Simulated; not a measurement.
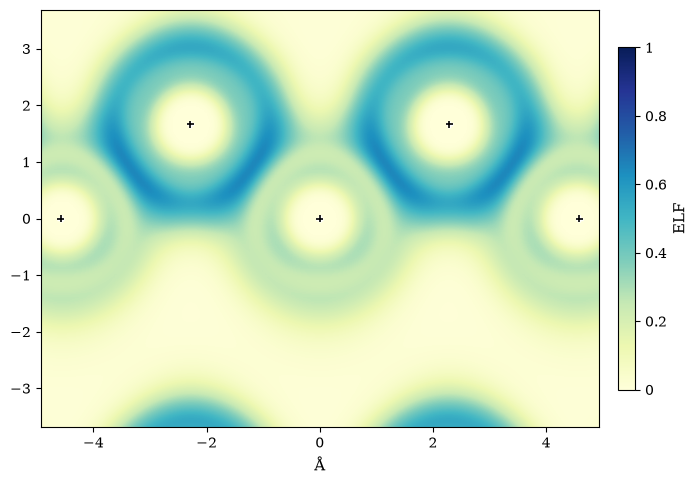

The ELF on a plane through atoms (crosses mark nuclei in the plane).

Theory: DFT, LDA, PAW with the program's default frozen-core files, scalar-relativistic.

Candidates:
A. AlN, a = 3.96 Å, b = 3.96 Å, c = 3.96 Å, α = 90.00°, β = 90.00°, γ = 90.00°. Space group Fm-3m; computed pressure about 12 GPa in this cell.
B. InSb, a = 4.58 Å, b = 4.58 Å, c = 6.67 Å, α = 90.00°, β = 90.00°, γ = 90.00°. Space group I-4m2; changed on purpose from its base cell (zz strain of +3 %, PAW files).

Which system is this?

Answer. Candidate B: InSb on the (100) plane of the conventional cell, which holds In and Sb. In–Sb (2.83 Å): the ELF peaks at about 0.65 between the atoms.

Of two timed runs behind this (inputs of 2 atoms), the shorter took 13 s of wall time and the longer 21 s, on one thread of Arm Neoverse V1. The hosts were shared with other jobs. The program was a development build.
